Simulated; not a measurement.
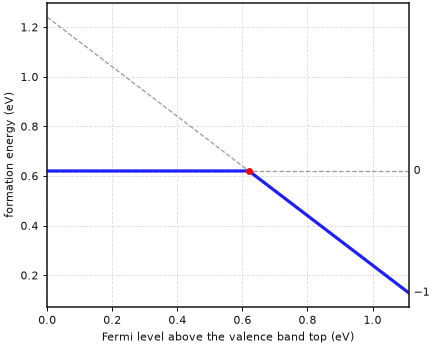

The plot gives the computed formation energy of each charge state against the Fermi level for Ba on In in In₂O₃. The thick line follows the lowest charge state; the axis spans the host's computed gap.

Structure:
```yaml
crystal:
  lattice:
    - [2.75620, 1.59130, 4.84570]
    - [-2.75620, 1.59130, 4.84570]
    - [0.00000, -3.18260, 4.84570]
  atoms:
    - { symbol: In, position: [0.64260, 0.64260, 0.64260] }
    - { symbol: In, position: [0.85740, 0.85740, 0.85740] }
    - { symbol: In, position: [0.35740, 0.35740, 0.35740] }
    - { symbol: In, position: [0.14260, 0.14260, 0.14260] }
    - { symbol: O, position: [0.04590, 0.75000, 0.45410] }
    - { symbol: O, position: [0.75000, 0.45410, 0.04590] }
    - { symbol: O, position: [0.45410, 0.04590, 0.75000] }
    - { symbol: O, position: [0.95410, 0.25000, 0.54590] }
    - { symbol: O, position: [0.54590, 0.95410, 0.25000] }
    - { symbol: O, position: [0.25000, 0.54590, 0.95410] }
```

How it was computed, with an electronic-structure code: plane-wave DFT with PAW datasets, no spin-orbit coupling: charge states of a defect in a supercell, each relaxed, energies with the Fermi level at the host's valence band top, point-charge and alignment terms added, levels over that top; states with a carrier in a band of the host get no energy and no level, and a charge is named only where none of them lies lower; host gap over the whole zone. Level: PBEsol.

host atoms in supercell 40; wave cutoff 420 eV; k mesh 2×2×2; k shift (0.5, 0.5, 0.5) (mesh steps); xc grid 2; gaussian smearing 0.02 eV; start displacement 0 Å; electrons started on no chosen atoms; host gap 1.111 eV.

Q: At which Fermi levels does the stable charge change?

A: The stable charge changes at 0.62 eV (0/−1) above the valence band top.

Q: Which charge is stable in p-type, intrinsic and n-type conditions?

A: Of the charges run, the lowest is 0 at the valence band top, 0 at mid-gap and −1 at the conduction band bottom, 1.11 eV higher.

Q: What is the formation energy at mid-gap?

A: With the Fermi level at mid-gap the formation energy is 0.6 eV against the elements' standard states.

Caveats: no random start, atoms held to the supercell's symmetry; potential alignment in doubt; small supercell.

Wall times with 40 atoms in the input: PBEsol single point, 3.5 s; PBEsol relaxation (2 runs), 29 to 95 s each. They ran on 8 threads of Arm Neoverse V2. Launch command: `dft run input.yaml --threads 8 --pin off --max-ram 16384MiB --backend cpu --events-out ev --progress --plain --runs-dir out`. The times give a sense of scale, and aren't a controlled comparison. The machines were shared, and the program was a development build.
